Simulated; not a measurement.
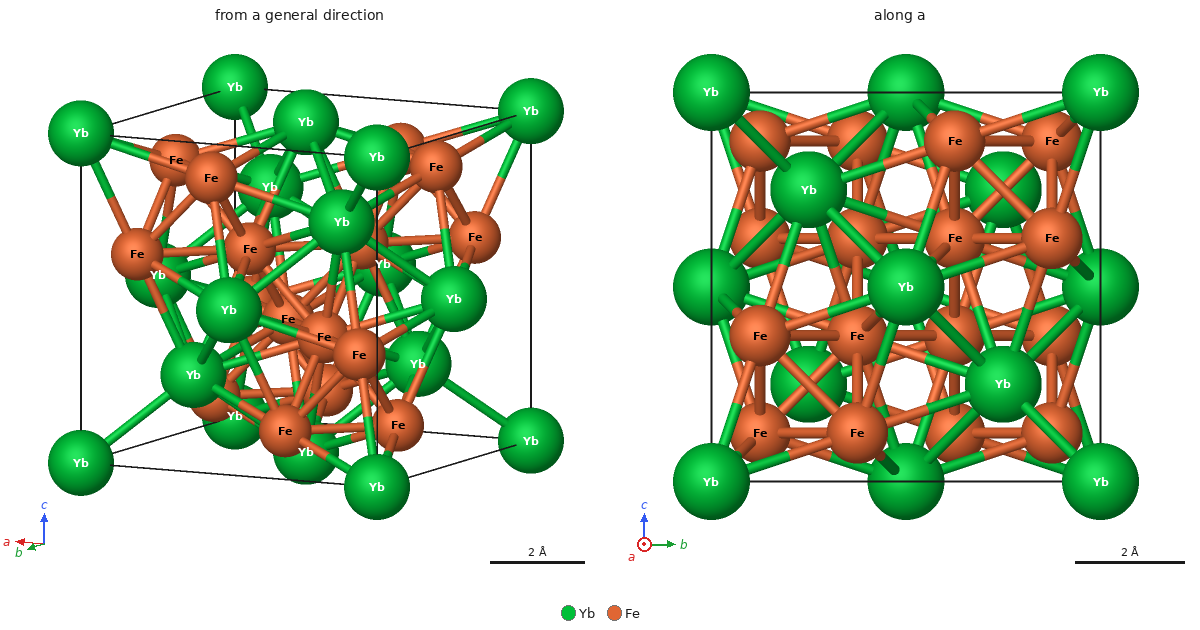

Ball-and-stick drawing of the structure, looking from a general direction and along the a axis. The frame is the conventional unit cell; atoms at its boundary are shown with their periodic copies.

Edges and angles: a = 7.14 Å, b = 7.14 Å, c = 7.14 Å, α = 90.00°, β = 90.00°, γ = 90.00°.

**Formula?**

YbFe2. The cell holds 8 Yb, 16 Fe, counting shared atoms by their share.

**What space-group symmetry does the structure have?**

Fd-3m (No. 227), with Yb on 8a and Fe on 16d.

**What is the name of this structure type?**

Cubic Laves phase (C15, MgCu₂ type).

**How far does the bonding extend?**

The bonds build a three-dimensional framework.

Provenance: a structure as deposited in the Crystallography Open Database, scaled to 96.3 % of the listed volume; not relaxed. The program was used for an electronic-structure calculation on it.

At this level of theory the cell isn't at rest (compressed, at 22 GPa), so its distances can differ from those at equilibrium, the more so the softer the solid.

The run behind this (12 atoms in its input) took 10 min (wall time) on 2 threads (processor not recorded). The program was a development build.
